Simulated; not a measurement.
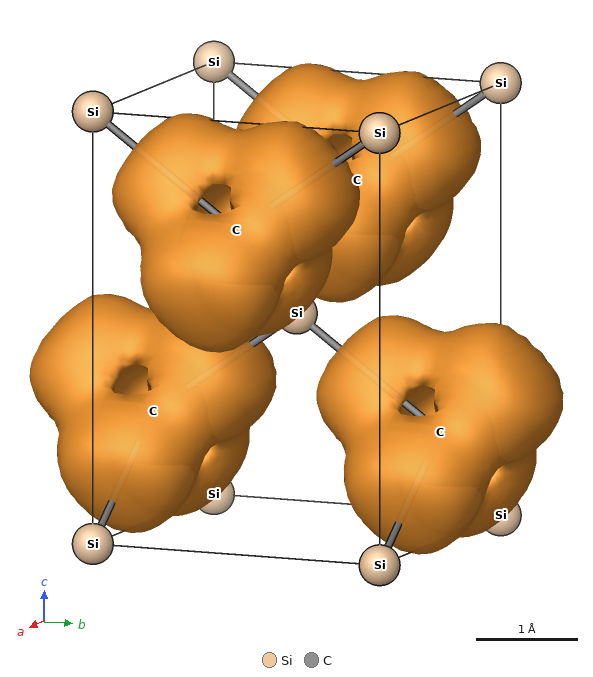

Figure 1: SiC. Isosurface of the electron localisation function at 0.7 (orange), seen slightly off an axis. Only the valence region is drawn (cores and ρ < 0.01 e/Å³ removed). Sticks mark near contacts.

Space group Imm2; changed on purpose from its base cell (strain +0.0075 x Voigt [0, 0, 0, 0, 1, 0], atoms carried along).

All numbers below come from an electronic-structure code, DFT r2SCAN, scalar-relativistic, plane waves, PAW.

```
Si C
1.0
     2.16585    0.00000   -2.16585
    -2.18215    0.00000   -2.18215
     0.00000    4.34800    0.00000
Si C
2 2
Direct
  0.50000 0.50000 0.50000
  0.00000 0.00000 0.00000
  0.50000 0.00000 0.25000
  0.00000 0.50000 0.75000
```

> What do the ELF domains correspond to?

At this value the surface marks out two regions on C in which the atom's valence shell and bonds are merged, counted in one cell of 4 atoms. Regions shared between cells count once.

Values along some short contacts:
Si–C (1.88 Å): the ELF peaks at about 0.95 between the atoms, as expected for a covalent bond.

> Does the calculation make it a metal, or give it a gap?

It is gapped, with a Kohn–Sham gap of 1.7 eV on the k-point mesh (the band edges may lie off the mesh, which would make the gap smaller).

The r2SCAN single point behind this (2 atoms in its input) took 7.1 s (wall time) on one thread of Intel Xeon 6975P-C (Granite Rapids), with a peak memory of 0.49 GiB. The command was `dft run input.yaml --threads 1 --pin off --max-ram 2560MiB --backend cpu --events-out ev --progress --plain --runs-dir out`. The host was shared, and the program was a development build.
